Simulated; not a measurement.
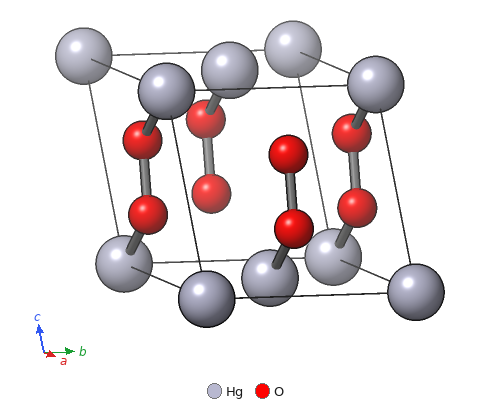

An orthographic ball-and-stick view of the structure, slightly off an axis. The parallelepiped is the conventional unit cell.

Edges and angles: a = 6.03 Å, b = 4.24 Å, c = 4.76 Å, α = 90.00°, β = 128.10°, γ = 90.00°.

Bonds shown: Hg–O up to 2.57 Å, O–O up to 1.53 Å (cut-off distances).

Q: Determine the stoichiometry.

A: HgO$_{2}$. The cell holds 2 Hg, 4 O, counting shared atoms by their share.

Q: Which Bravais lattice does it have?

A: Base-centred monoclinic.

Q: Which space group does it belong to?

A: C2/m (No. 12), with Hg on 2a and O on 4i.

Q: Give the coordination environment of O.

A: One Hg and one O in a bent arrangement (about 2.1 Å to Hg, 1.5 Å to O).

The initial geometry was a structure based on an entry of the Crystallography Open Database. The structure drawn was relaxed with DFT PBE+D3(BJ), scalar-relativistic, plane waves, PAW.

The PBE+D3(BJ) cell relaxation behind this (3 atoms in its input) took 89 s of wall time on 4 threads of Intel Xeon Platinum 8375C (Ice Lake), with a peak memory of 0.68 GiB. The host was shared, and the program was a development build.
